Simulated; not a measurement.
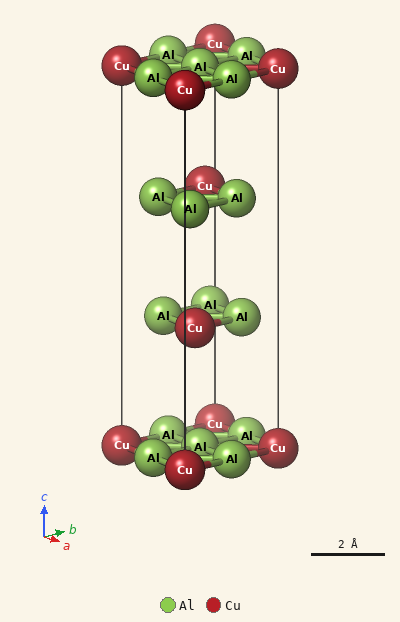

The structure (ball-and-stick view of the cell 3 times as large as that of the calculation, set on its symmetry axes, seen slightly off an axis). An atom can appear more than once, as a periodic image. Near neighbours in the periodic cell (some may lie outside the picture): Al has 4 Al at 2.18 Å and 2 Cu at 2.18 Å; Cu has 6 Al at 2.18 Å.

# Al$_{3}$Cu: single-point calculation

Al$_{3}$Cu (4 atoms in the cell), computed with DFT r2SCAN, scalar-relativistic, plane waves, PAW, no spin polarisation.

The structure derives from a Materials Project entry. It belongs to a series of runs on one base structure; here: ratio of the length along [111] to the lengths across it x 2.0, volume and fractional coordinates fixed.

The input
```yaml
crystal:
  lattice:
    - [4.115729494, 1.0289323735, 1.0289323735]
    - [1.0289323735, 4.115729494, 1.0289323735]
    - [1.0289323735, 1.0289323735, 4.115729494]
  atoms:
    - { symbol: Al, position: [0.0, 0.5, 0.5] }
    - { symbol: Al, position: [0.5, 0.0, 0.5] }
    - { symbol: Al, position: [0.5, 0.5, 0.0] }
    - { symbol: Cu, position: [0.0, 0.0, 0.0] }
basis:
  ecutwfc: 500
kpoints:
  mp_grid: { grid: [14, 14, 14] }
hamiltonian:
  xc: r2scan
scf:
  occupations: { method: gaussian, width: 0.15 }
output:
  forces: true
  stress: true
  eigenvalues: true
  write_density: true
  write_potential: true
  elf: true
  volumetric_format: npy
```

Machine: 1 thread of Intel Xeon @ 2.50GHz (Skylake/Cascade Lake), 189 GiB of memory available, shared host.

Run as:
```bash
dft run input.yaml --threads 1 --pin off --max-ram 2560MiB --backend cpu --events-out ev --progress --plain --runs-dir out
```

Log
```
Engine: dft, x86_64-unknown-linux-gnu
Pseudopotentials: kind: paw
Pseudopotential: Al, paw, valence charge 3, recommended cutoff 500 eV (meta_gga), Al.paw
Pseudopotential: Cu, paw, valence charge 19, recommended cutoff 500 eV (meta_gga), Cu.paw
Functional definition: r2SCAN
  parameter k0 = 0.174
  parameter k1 = 0.065
  parameter a1 = 4.9479
  exchange = r2scan_x(k0 = k0, k1 = k1, a1 = a1)
  correlation = r2scan_c
Crystal: 4 atoms, lattice volume = 58.824 Å³
Basis set: ecut = 500 eV, 1459 PW (Γ), exchange–correlation on 128×128×128 points (64 copies of the dense FFT grid, shifted against one another)
Bands: 18, of which v1, the nominal top of the filled ones, is band 14 counted from 1 (13 counted from 0)
Symmetry: 12 space group operations
Space group: R-3m (ITA 166), of the structure as read, at distance tolerance 3.9e-5 Å
k-points: 288 of 2744
Non-local potential: Al, projectors of the file, l = 0: 2, l = 1: 2, l = 2: 1
Non-local potential: Cu, projectors of the file, l = 0: 3, l = 1: 2, l = 2: 3, l = 3: 1
PAW form: soft (Blöchl's): semilocal exchange-correlation on the pseudo side does not see the compensation charge
PAW frozen core: Al, regenerated for the run's functional (the file was generated under x = pbe(κ = 0.804, μ = 0.2195149727645171), c = pbe(β = 0.06672455060314922))
PAW frozen core: Cu, regenerated for the run's functional (the file was generated under x = pbe(κ = 0.804, μ = 0.2195149727645171), c = pbe(β = 0.06672455060314922))
PAW one-centre angular grid: Al, 302 points (default); XC on 160 Gauss nodes
PAW one-centre angular grid: Cu, 590 points (default); XC on 160 Gauss nodes
Initial density: superposition of atomic densities (neutral atoms: chi_scale 0, normalization atom), corrected by the library's trained network
Initial wavefunctions: pseudopotential atomic-orbital guess
Functional: x = r2scan, c = r2scan; τ floored in thin density (d = 2e-4 eV/Å³)
SCF iter   1: F=—  HF=-8246.013806 eV  |F-HF|=—  |Δ(HF+E_count)|=         —  Δρ=1.59e-2  dr2=1.13e-1  dr2_τ=6.59e-2  ethr=1.77e-3  ⟨swp⟩=5.9  Hψ=28632  notcnv=0
preconditioner: auto → Kerker (q_TF=auto, 2.411 Å⁻¹)  [metal: Δε(μ)=0.009 eV  Ē_g=8.558 eV  σ=0.150 eV  W_gap=0.03  n_scr=14 (ndim 8)  ℏωp=21.7 eV  f_vac=0.000  D(μ)=0.95/eV (n_scr^D=0)]
SCF iter   2: F=—  HF=-8246.052632 eV  |F-HF|=—  |Δ(HF+E_count)|=   3.88e-2  Δρ=1.09e-2  dr2=3.28e-2  dr2_τ=6.83e-4  ethr=4.03e-4  ⟨swp⟩=2.0  Hψ=11194  notcnv=0  defer=1
SCF iter   3: F=—  HF=-8246.041068 eV  |F-HF|=—  |Δ(HF+E_count)|=   1.16e-2  Δρ=3.94e-3  dr2=1.06e-2  dr2_τ=8.22e-5  ethr=1.17e-4  ⟨swp⟩=2.5  Hψ=9897  notcnv=0  defer=1
SCF iter   4: F=—  HF=-8246.039776 eV  |F-HF|=—  |Δ(HF+E_count)|=   1.29e-3  Δρ=1.18e-3  dr2=7.09e-4  dr2_τ=1.39e-5  ethr=3.79e-5  ⟨swp⟩=2.2  Hψ=7503  notcnv=0  defer=1
SCF iter   5: F=—  HF=-8246.040033 eV  |F-HF|=—  |Δ(HF+E_count)|=   2.57e-4  Δρ=4.51e-4  dr2=1.47e-4  dr2_τ=1.30e-6  ethr=2.53e-6  ⟨swp⟩=2.1  Hψ=9642  notcnv=0  defer=1
SCF iter   6: F=—  HF=-8246.040106 eV  |F-HF|=—  |Δ(HF+E_count)|=   7.27e-5  Δρ=1.89e-4  dr2=1.86e-5  dr2_τ=2.22e-7  ethr=5.25e-7  ⟨swp⟩=2.0  Hψ=8052  notcnv=0  defer=1
SCF iter   7: F=—  HF=-8246.040114 eV  |F-HF|=—  |Δ(HF+E_count)|=   8.27e-6  Δρ=3.69e-5  dr2=1.08e-6  dr2_τ=1.05e-8  ethr=6.65e-8  ⟨swp⟩=2.0  Hψ=8073  notcnv=0  defer=1
SCF iter   8: F=—  HF=-8246.040114 eV  |F-HF|=—  |Δ(HF+E_count)|=   4.40e-7  Δρ=2.19e-5  dr2=2.52e-7  dr2_τ=9.41e-10  ethr=3.85e-9  ⟨swp⟩=2.0  Hψ=8078  notcnv=0  defer=1
SCF iter   9: F=-8246.040114 eV  HF=-8246.040114 eV  |F-HF|=4.72e-9  |Δ(HF+E_count)|=   1.83e-8  Δρ=2.94e-6  dr2=5.17e-9  dr2_τ=3.95e-11  ethr=3.57e-10  ⟨swp⟩=8.9  Hψ=32719  notcnv=0
SCF 1 converged in 9 iterations: F = -8246.040114 eV  dr2 = 5.17e-9
  greatest PAW one-centre occupation: 1.000 electrons in one spin orbital (limit 2), on the Cu atom at site 3 (counted from 0), in its partial waves of l = 0
```

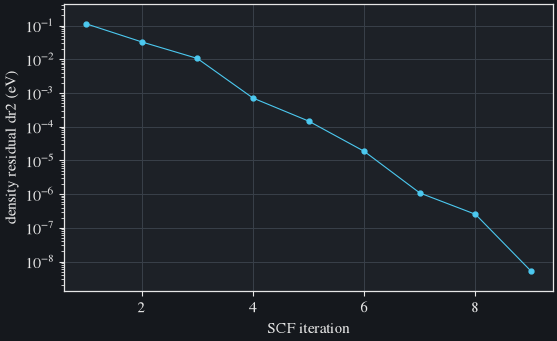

Convergence of the self-consistent field: density residual dr2 against the SCF iteration. The residual falls at every step.

```
SCF converged after 9 iterations
Free energy (F): -8246.040114 eV
Harris-Foulkes:  -8246.040114 eV  (|F-HF|=4.72e-9)
Internal energy: -8246.029212 eV  (E = F + TS)
E sigma→0 (E₀):  -8246.034663 eV
Entropy (-TS):   -0.010902 eV (-2.726 meV/atom)
Fermi energy:    9.695829 eV
--- Per-component energies (eV) ---
  E_band       = -516.039119
  E_kinetic    = 390.644196
  E_local      = -6219.231404  (includes V_loc(G=0)·N_el)
  E_nonlocal   = 427.371187
  E_hartree    = 2797.511262
  E_xc         = -202.734937
  E_vxc        = -230.423709  (∫ρ·V_xc dr)
  E_paw        = -3095.449203  (= ΣΔE_a)
  E_vpaw       = -493.165850  (= ΣTr[D̂ρ^β])
  E_aug_tail   = 0.000143  (compensation charges beyond the density's cutoff)
  E_vtau       = 13.744784  (kinetic-family band-sum trace: ∫τ·v_τ [+ j·A + Jᵃ·Aᵃ] dr)
  E_ewald      = -2343.659025
  E_core_change = -0.481432  (= ΣΔE_core)
  E_smearing   = -0.010902  (= −TS)
  E_closure    = -0.000000  (closes the sum)
  Σ components = -8246.040114   (vs F -8246.040114, Δ=0.00e0)
--- Forces (eV/Å), atoms counted from 1 ---
  atom   1  Al    -0.00000000     0.00000000    -0.00000000
  atom   2  Al    -0.00000000    -0.00000000    -0.00000000
  atom   3  Al    -0.00000000    -0.00000000    -0.00000000
  atom   4  Cu    -0.00000000    -0.00000000    -0.00000000
  max |Σ_I F_I| component: 1.59e-30 eV/Å
--- Stress (GPa, compression-positive) ---
       66.767259     -34.812166     -34.812166
      -34.812166      66.767259     -34.812166
      -34.812166     -34.812166      66.767259
  P = ⅓ Tr σ = 66.7673 GPa (667.673 kbar)
--- Band table (eV; the first three rows and the last of 288) ---
  k-point 0: bands = ["-108.8268", "-64.8054", "-64.8054", "-64.2953", "-2.5143", "3.5016", "3.5016", "4.7541", "4.7541", "4.9291", "6.1500", "7.6719", "7.6719", "9.2977", "10.5843", "12.3968", "12.3968", "13.1656"]
  k-point 1: bands = ["-108.8268", "-64.8054", "-64.8054", "-64.2953", "-2.4532", "3.4388", "3.5148", "4.7470", "4.7494", "4.9173", "6.1469", "7.3134", "7.6122", "9.3033", "10.8834", "12.5254", "12.6364", "13.1282"]
  k-point 2: bands = ["-108.8268", "-64.8056", "-64.8055", "-64.2953", "-2.2706", "3.2611", "3.5526", "4.7240", "4.7362", "4.8631", "5.9206", "6.8512", "7.4533", "9.3269", "11.3830", "12.6395", "12.8884", "13.4170"]
  k-point 287: bands = ["-108.8268", "-64.8054", "-64.8054", "-64.2954", "-1.4525", "3.4530", "3.4530", "3.9712", "4.8381", "4.8381", "5.4085", "5.7925", "7.2854", "7.2854", "10.0962", "11.5715", "11.5715", "15.9706"]
```

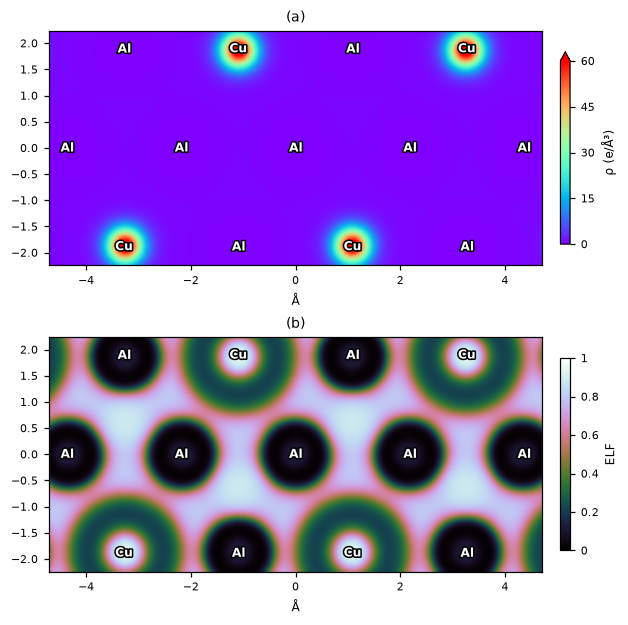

(a) valence pseudo-density; (b) electron localisation function on the (001) plane of the conventional cell. Atoms in the plane: Al and Cu. Al–Cu (2.18 Å): ρ at the midpoint is about 0.54 e/Å³; the ELF is about 0.45 at the midpoint (metallic bonding. Al–Al (2.18 Å): ρ is about 0.47 e/Å³ halfway, a local maximum along the line; the ELF peaks at about 0.80 between the atoms, which marks a covalent bond. Away from the nuclei the density in this plane falls to 0.43 e/Å³ at its lowest. The strong features right at Cu lie inside the PAW spheres (semicore, d or f shells) and say nothing about bonding. The fields are those of the smooth PAW valence density.

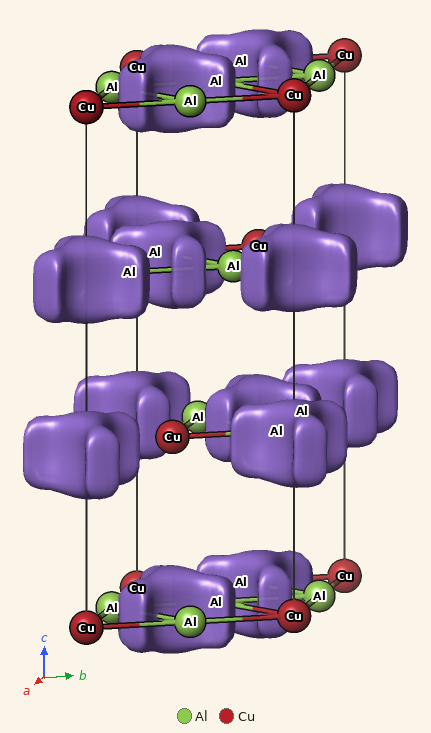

Isosurface of the electron localisation function at 0.7 (purple), seen slightly off an axis. Only the valence region is drawn (cores and ρ < 0.01 e/Å³ removed). Sticks mark near contacts. The outline is the cell set on symmetry axes. Values along some short contacts: Al–Al (2.18 Å): the ELF peaks at about 0.80 between the atoms (a covalent bond).

Summary

| quantity | value |
| --- | --- |
| outcome | converged |
| space group (tolerance 0.01 Å) | R-3m (166) |
| electrons treated | 28 |
| free energy | −8246.0401 eV |
| Fermi energy | 9.696 eV |
| gap on the k-point mesh | none (metallic) |
| pressure | 66.77 GPa |
| largest force (length of the vector) | under 0.001 eV/Å |
| wall time | 98 s |
| peak memory | 0.73 GiB |

Notes

The cell is under a pressure of 67 GPa at this level, so it is not at its volume of zero pressure.
